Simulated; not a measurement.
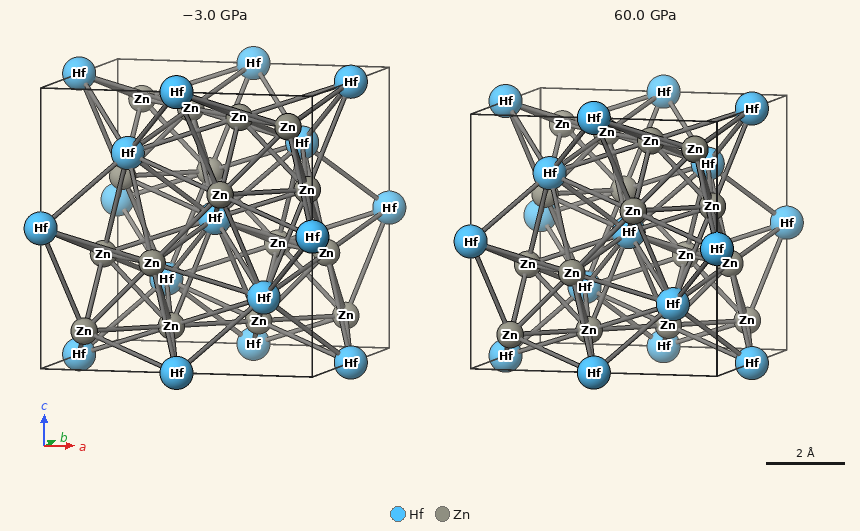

Solid HfZn2 (set up in Fd-3m), relaxed (cell and atoms) at several target pressures. The picture shows the first and the last member. Style: ball-and-stick. Shown: the conventional cell (4 times the calculation's cell), slightly off an axis. Lengths and directions refer to the drawn axes.

Computed with an electronic-structure code: DFT PBEsol, scalar-relativistic, plane waves, PAW. Set-up: plane-wave cutoff 420 eV; k-point mesh 8 × 8 × 8 at −3.0 to 15.0, 10 × 10 × 10 at 30.0 and 60.0 GPa; occupations gaussian; smearing width 0.1 eV; no spin polarisation; cell and atoms relaxed; force threshold 0.008 eV/Å.

```json
{"pressure (GPa)": "−3.0", "volume (Å³/atom)": "16.166", "a (Å)": "7.294"}
{"pressure (GPa)": "0.0", "volume (Å³/atom)": "15.767", "a (Å)": "7.233"}
{"pressure (GPa)": "3.0", "volume (Å³/atom)": "15.410", "a (Å)": "7.178"}
{"pressure (GPa)": "8.0", "volume (Å³/atom)": "14.903", "a (Å)": "7.098"}
{"pressure (GPa)": "15.0", "volume (Å³/atom)": "14.301", "a (Å)": "7.002"}
{"pressure (GPa)": "30.0", "volume (Å³/atom)": "?", "a (Å)": "?"}
{"pressure (GPa)": "60.0", "volume (Å³/atom)": "12.049", "a (Å)": "6.613"}
```

Q: Estimate the missing row from the others, and compare with the calculation.

A: Murnaghan's form V = V₀(1 + B′P/B₀)^(−1/B′), with V₀ = 15.767 Å³ from the row at zero pressure, fits the other rows with B₀ = 126 GPa and B′ = 3.89 (largest miss 0.006 Å³). At 30.0 GPa it gives 15.767 × (1 + 3.89 × 30.0/126)^(−1/3.89) = 13.322 Å³ per atom. The calculation gives 13.332 Å³/atom (a = 6.840 Å). The estimate is 0.010 Å³/atom too low. From the first member to the last: Hf–Hf 3.158 → 2.863 Å, Hf–Zn 3.024 → 2.742 Å, Zn–Zn 2.579 → 2.338 Å.

The whole series:

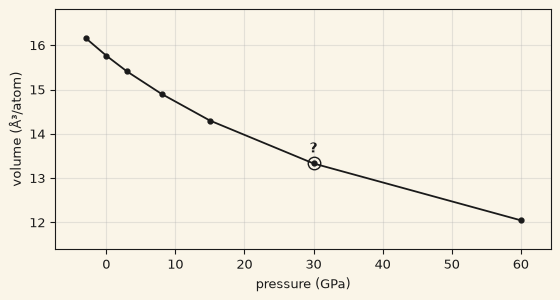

Whether another phase lies lower wasn't checked.

Run times: 7 of the runs behind this (inputs of 6 atoms) needed 41 to 87 s of wall time each (median 52 s), on one thread of Arm Neoverse V1. Of these: PBEsol cell relaxation, 71 s. Launch command: `dft run input.yaml --threads 1 --pin off --max-ram 2560MiB --backend cpu --events-out ev --progress --plain --runs-dir out`. The hosts were shared with other jobs. The program was a development build.
